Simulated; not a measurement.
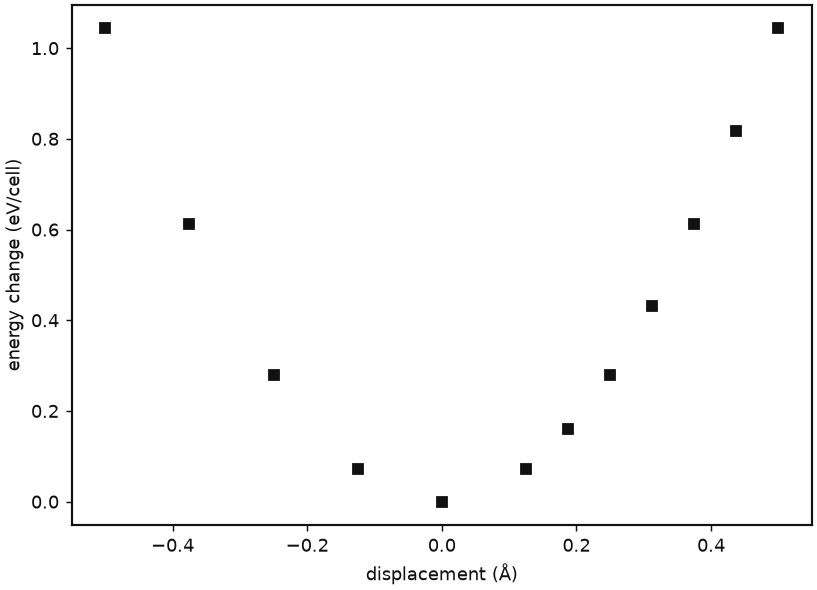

The picture above shows the energy change against displacement.

How it was computed, with an electronic-structure code: all atoms of one element of a crystal moved along a line, all else fixed, by plane-wave density functional theory with PAW datasets, free energies less that of the undisturbed cell, pressure positive in compression; scalar-relativistic. Level: PBEsol, no spin polarisation.

### For which of these solids was it computed?
A. NaHF₂, R-3m (No. 166), 12.0 Å³/atom, moved element H, direction [0.0, 0.0, 1.0]
B. TiH₂, I4/mmm (No. 139), 7.3 Å³/atom, moved element Ti, direction [0.0, 0.0, 1.0]
C. LiHF₂, R-3m (No. 166), 8.1 Å³/atom, moved element F, direction [0.70711, 0.70711, 0.0]

B, TiH₂: energy change from 0.00 eV/cell to 1.04 eV/cell. The others give: NaHF₂, energy change from −0.01 eV/cell to 2.17 eV/cell; LiHF₂, energy change from 0.0000 eV/cell to 0.0339 eV/cell.

For LiHF₂, limits of the calculation: odd k mesh can miss points on the zone edge; reference crystal is not relaxed.

For NaHF₂, limits of the calculation: odd k mesh can miss points on the zone edge; reference crystal is not relaxed.

For TiH₂, limits of the calculation: reference crystal is not relaxed.

Run times: 25 of the runs behind this (PBEsol single point; inputs of 3 to 4 atoms) took 2.1 to 16 s of wall time each (median 14 s), on one thread of Arm Neoverse V1 (where recorded). Some hosts were shared with other jobs. The program was a development build.
